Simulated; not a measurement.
```
Co Zn O
1.0
    -4.91909   -2.84004    5.29323
     4.91909   -2.84004    5.29323
     0.00000    5.68007    5.29323
Co Zn O
1 17 18
Direct
  0.61060 0.61091 0.27784
  0.61141 0.27812 0.61112
  0.27798 0.94467 0.27803
  0.94467 0.27801 0.27796
  0.27807 0.61112 0.61136
  0.61141 0.94449 0.94491
  0.27782 0.27796 0.94459
  0.94444 0.94469 0.61136
  0.94425 0.61141 0.94518
  0.55624 0.22249 0.22256
  0.55565 0.88871 0.55539
  0.22274 0.55573 0.22234
  0.88857 0.88873 0.22228
  0.22226 0.22242 0.55583
  0.55582 0.55571 0.88951
  0.22238 0.88918 0.88915
  0.88865 0.55598 0.55564
  0.88931 0.22241 0.88902
  0.73711 0.73706 0.40347
  0.73762 0.40452 0.73792
  0.40430 0.07107 0.40427
  0.07105 0.40455 0.40427
  0.40440 0.73748 0.73778
  0.73773 0.07122 0.07085
  0.40435 0.40407 0.07093
  0.07105 0.07088 0.73759
  0.07127 0.73758 0.07107
  0.68196 0.34977 0.34876
  0.68178 0.01530 0.68213
  0.34956 0.68198 0.34865
  0.01534 0.01526 0.34867
  0.34878 0.34869 0.68219
  0.68174 0.68197 0.01667
  0.34884 0.01543 0.01554
  0.01542 0.68198 0.68226
  0.01542 0.34886 0.01560
```

Spin-polarised.

The calculation used DFT PBE, scalar-relativistic, plane waves, PAW.

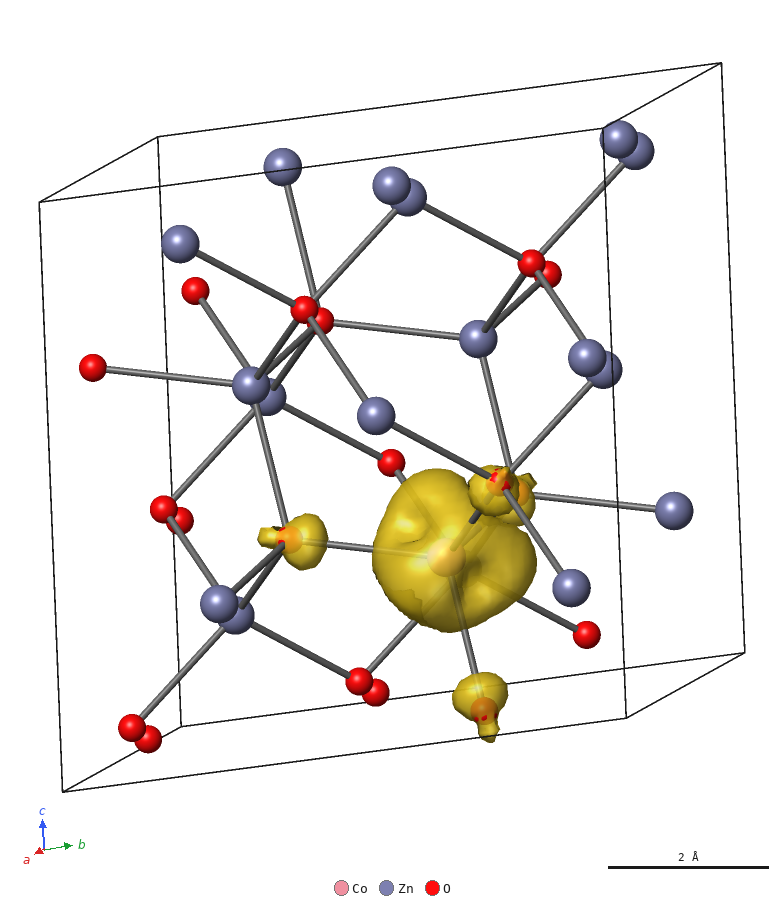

Zn17CoO18 (cell with a defect). Isosurface of the spin density (up minus down) at +0.08 e/Å³ (yellow), seen slightly off an axis. Sticks mark near contacts.

In a PAW calculation such maps are meaningful between the atoms, not at the nuclei.

Q: Which atoms carry the moments, and with what signs?

A: The spin density sits on Co: +2.3 μB in one cell of 36 atoms, with smaller moments on other sites: O (up to +0.07 μB): a single local moment. The cell of the calculation (36 atoms) carries 3.0 μB of net spin moment.

The PBE relaxation behind this (36 atoms in its input) needed 43 s on 4 threads of Intel Xeon 6975P-C (Granite Rapids), with a peak memory of 2.2 GiB. Launch command: `dft run input.yaml --threads 4 --pin off --max-ram 10240MiB --backend cpu --events-out ev --progress --plain --runs-dir out`. The host was shared, and the program was a development build.
